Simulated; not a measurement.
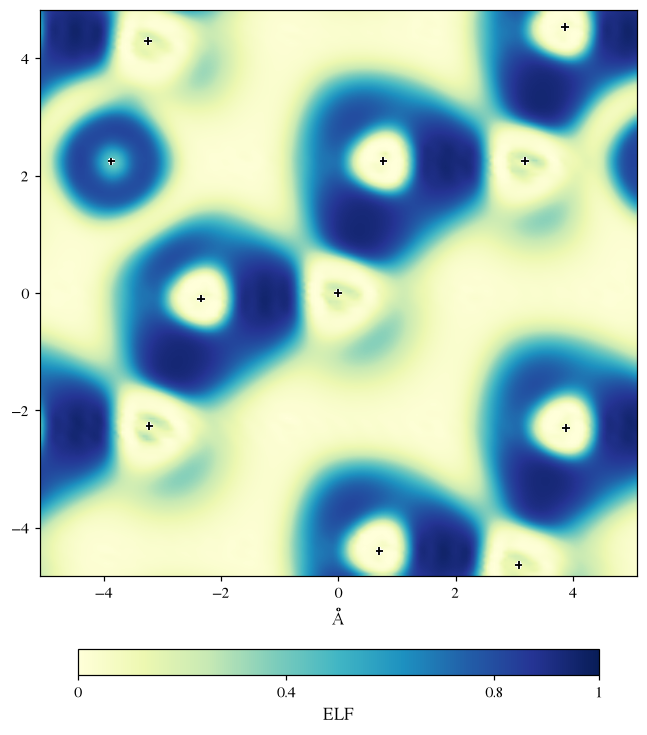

The electron localisation function on a plane through atoms (crosses mark nuclei in the plane).

The calculation used DFT PBEsol, scalar-relativistic, plane waves, PAW.

Candidates:
A. Ti₅Al₂C₃, a = 3.05 Å, b = 3.05 Å, c = 48.22 Å, α = 90.00°, β = 90.00°, γ = 120.00°. Space group R-3m; a structure from a database of computed crystals, not necessarily the ambient phase; computed without spin polarisation.
B. Al₁₆P₁₆F (cell charge −1, with a compensating background) (cell with a defect), a = 9.48 Å, b = 9.48 Å, c = 9.48 Å, α = 109.47°, β = 109.47°, γ = 109.47°. 

### Which system is this?

Candidate B: Al₁₆P₁₆F on the (101̄) plane of the calculation cell, which holds Al, P and F. Al–F (2.15 Å): the ELF peaks at about 0.80 in the valence shell of F, 0.6 Å from its nucleus, and is about 0.40 at the midpoint. Al–P (2.34 Å): the ELF peaks at about 0.95 between the atoms (a covalent bond).

Wall times: PBEsol relaxation (33 atoms), 19 s on 4 threads of AMD EPYC 9R45 (Zen 5); PBEsol cell relaxation (10 atoms), 8.8 min on 2 threads of AMD EPYC (Zen 3). This isn't a like-for-like benchmark. The hosts were shared, and the program was a development build.
